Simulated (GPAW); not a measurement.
Input of the run:

```python
from ase import Atoms
from ase.dft.bandgap import bandgap
from ase.io import write
from ase.units import GPa
from gpaw import GPAW, PW, setup_paths

setup_paths.insert(0, '.')

atoms = Atoms(['Hf', 'Hf', 'C', 'C'],
              cell=[[3.3428660531, 0.0, 0.0],
                    [-1.6714330265, 2.8950069234, 0.0],
                    [0.0, 0.0, 5.202714]],
              scaled_positions=[[0.3333333333, 0.6666666667, 0.25],
                                [0.6666666667, 0.3333333333, 0.75],
                                [0.0, 0.0, 0.5],
                                [0.0, 0.0, 0.0]],
              pbc=True)

calc = GPAW(mode=PW(800),
            xc='PBEsol',
            kpts={'size': (7, 7, 4), 'gamma': True},
            occupations={'name': 'fermi-dirac', 'width': 0.05},
            nbands=31,
            convergence={'density': 1e-05, 'energy': 1e-05},
            maxiter=150,
            txt='gpaw.txt')
atoms.calc = calc
energy = atoms.get_potential_energy()
forces = atoms.get_forces()
stress = atoms.get_stress()
calc.write('gs.gpw')
write('result.traj', atoms)
print(f'Energy: {energy:.6f} eV')
print('Forces (eV/A):')
print(forces.round(4))
print('Stress (GPa):', (stress / GPa).round(3))
print('Fermi level:', round(calc.get_fermi_level(), 4), 'eV')
print(f'Gap: {bandgap(calc)[0]:.4f} eV, direct: {bandgap(calc, direct=True)[0]:.4f} eV')

path = atoms.cell.bandpath('GMKGALHA,LM,KH', npoints=60, eps=1e-4)
bs_calc = calc.fixed_density(kpts=path, symmetry='off', nbands=46,
                             convergence={'bands': 'CBM+6.0', 'eigenstates': 1e-6}, txt='bands.txt')
bs = bs_calc.band_structure()
bs.write('bs.json')
print(f'Gap on the path: {bandgap(bs_calc)[0]:.4f} eV')
```

System: NiAs-type HfC, space group P6_3/mmc, 4 atoms in the cell.

Level of theory: PBEsol, PAW data sets generated in the run's folder for this functional, no spin polarisation, no spin-orbit coupling, 7×7×4 k mesh, 800 eV cutoff, Fermi-Dirac smearing of 0.05 eV; code GPAW 26.7.0.

What will the band structure look like? The path is Γ–M–K–Γ–A–L–H–A|L–M|K–H.

A metal: 1 band crosses the Fermi level along this path. Bands cross the Fermi level on Γ–M, M–K, K–Γ, Γ–A and K–H, and not on A–L, L–H, H–A and L–M. At L the nearest levels lie 2.31 eV below and 1.36 eV above the Fermi level.

Spin-orbit coupling is left out, which matters for Hf. The k mesh is thin for a metal, so its Fermi level is uncertain. The cell is at −6 GPa in this functional. The usual form of HfC is rocksalt. Bands are joined in order of energy, so crossings between the computed points show as kinks or gaps.

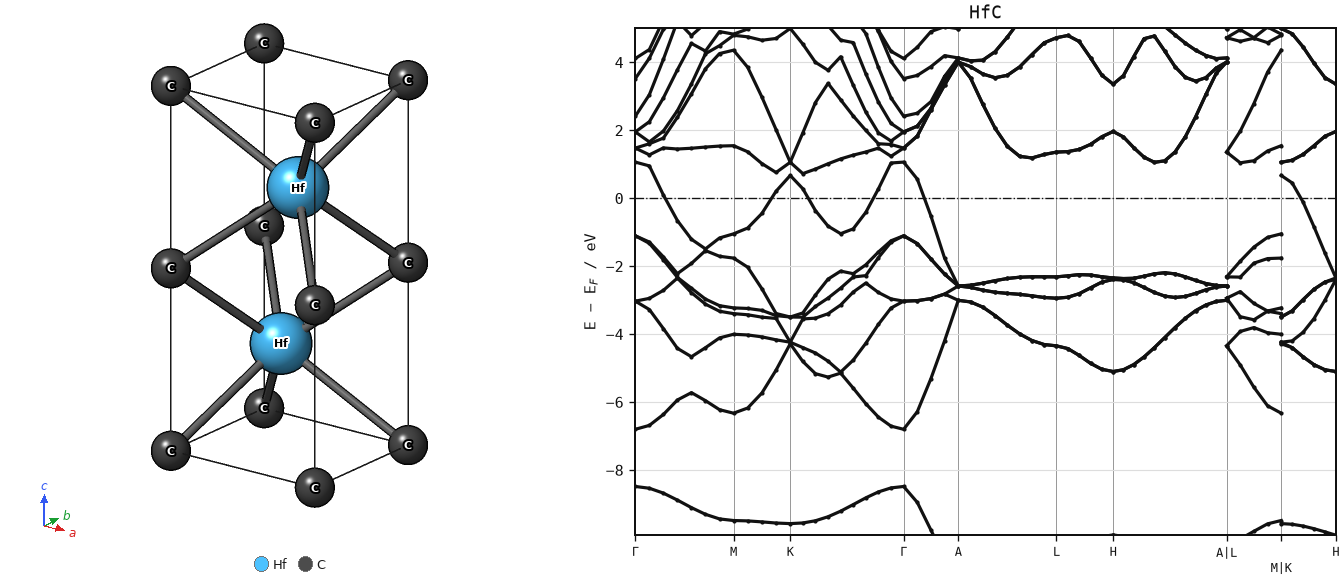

Band structure, beside the structure. Energies are counted from the Fermi level.

Time and hardware: the PBEsol band structure behind this (4 atoms in its input) took 2.1 min on one thread of Arm Neoverse V1. The host was shared with other jobs, which can slow a run.
